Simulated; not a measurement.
Read the following structure.

```xyz
6
Lattice="2.8398 0.0000 0.0000 0.0000 2.8398 0.0000 0.0000 0.0000 8.9904" Properties=species:S:1:pos:R:3 pbc="T T T"
Si    0.0000    0.0000    0.0000
Si    1.4199    1.4199    4.4952
O     0.0000    1.4199    3.6411
O     0.0000    1.4199    8.1363
O     1.4199    0.0000    5.3493
O     1.4199    0.0000    0.8541
```

Question: Before looking at a picture, describe the arrangement of atoms.

Answer: This is SiO₂. Space group: P4_2/nmc (No. 137). Lattice: primitive tetragonal. In the cell are 2 Si, 4 O, which makes 2 formula units. The Si atoms are each bonded to four O in a distorted tetrahedral arrangement at 1.66 Å. About every O there are two Si in a bent arrangement at 1.66 Å. The contacts within bonding distance build SiO2 layers parallel to (001).

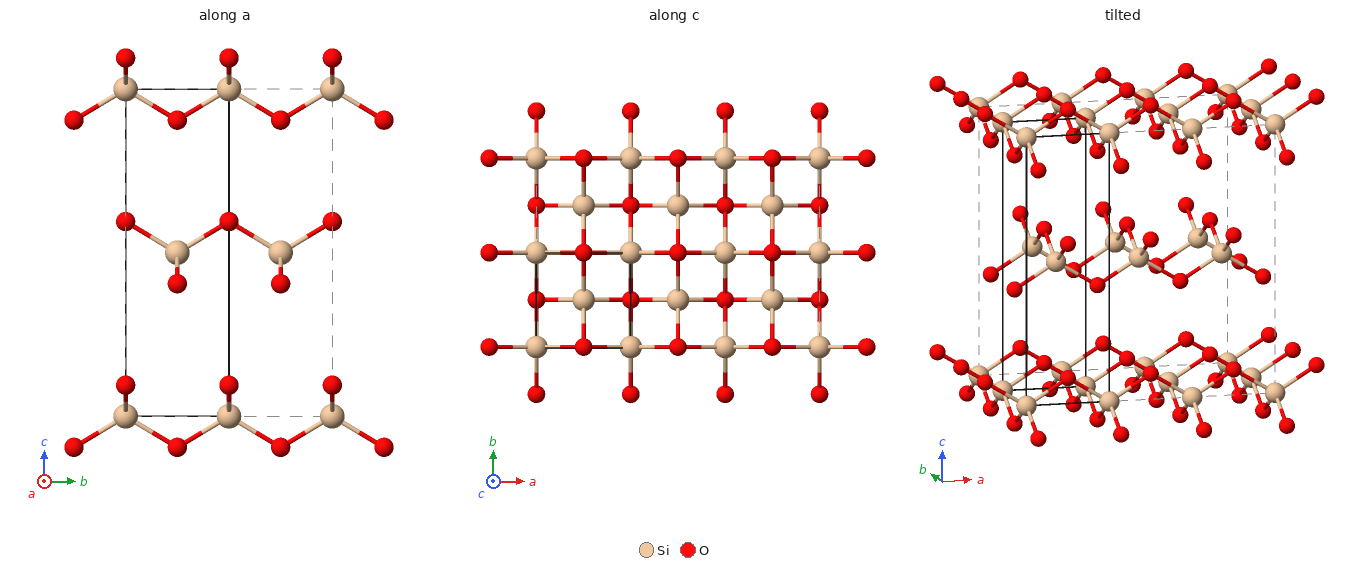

The figure gives a ball-and-stick picture of the atoms, viewed along the a axis, along the c axis and slightly off an axis. The drawing covers 3×2×1 cells, and the solid lines enclose one conventional unit cell. A few atoms beyond the faces are included. Colours: silicon light orange, oxygen red.

The initial geometry was a structure listed in the Materials Project, with elements exchanged, so it need not be a known form of the compound. The geometry comes from a coarse first relaxation with DFT PBE, scalar-relativistic, plane waves, PAW.

Timing: the PBE cell relaxation behind this (6 atoms in its input) needed 41 s (wall time) on 2 threads of Intel Xeon Platinum 8375C (Ice Lake), with a peak memory of 0.41 GiB. Launch command: `dft run input.yaml --threads 2 --pin off --max-ram 5120MiB --backend cpu --events-out ev --progress --plain --runs-dir out`. The host was shared, and the program was a development build.
